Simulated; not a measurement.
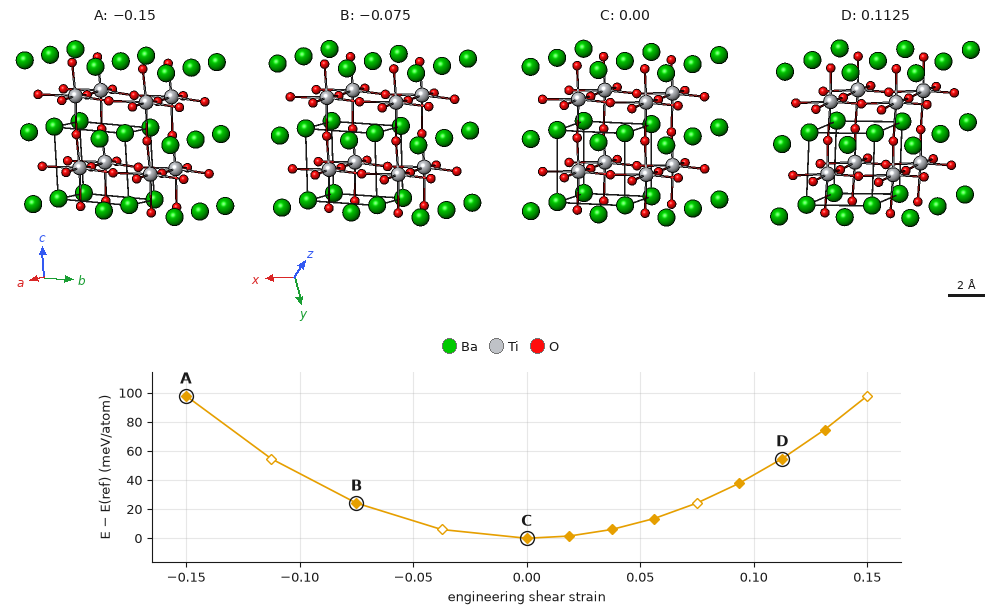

Crystalline BaTiO3 (R3m): the cell is strained in shear in the xy plane, with the atoms kept at their fractional coordinates. x, y and z are the Cartesian axes of the input. The lettered frames are marked on the plot. Hollow markers are points alike by symmetry, not computed again. Style: ball-and-stick. Shown: the cell of the calculation, repeated 2 × 2 × 2 with one cell outlined, slightly off an axis.

These are results of DFT PBE, scalar-relativistic, plane waves, PAW, not measurements. Settings: plane-wave cutoff 420 eV; k-point mesh 6 × 6 × 6; occupations gaussian; smearing width 0.05 eV; no spin polarisation. Energies (free energies at the smearing named) are counted from the relaxed crystal.

**What does the scan show?**

Of the computed points the lowest is at the strain 0.00, 0.0 meV/atom. The end points stand at 97.9 meV/atom (−0.15) and 97.9 meV/atom (0.15). The distortion takes the space group from R3m to P1. At the strain −0.15 the cell of the drawing goes a 4.060 → 3.889 Å, b 4.060 → 4.238 Å, c 4.060 → 4.067 Å, α 89.7° → 94.5°, β 89.7° → 84.6°, γ 89.7° → 89.8°.

Timing: 9 of the runs behind this (PBE single point; inputs of 5 atoms) took 6.5 to 22 s of wall time each (median 15 s), on one thread of Arm Neoverse V2. Launch command: `dft run input.yaml --threads 1 --pin off --max-ram 2560MiB --backend cpu --events-out ev --progress --plain --runs-dir out`. The hosts were shared, so the times are rough. The program was a development build.
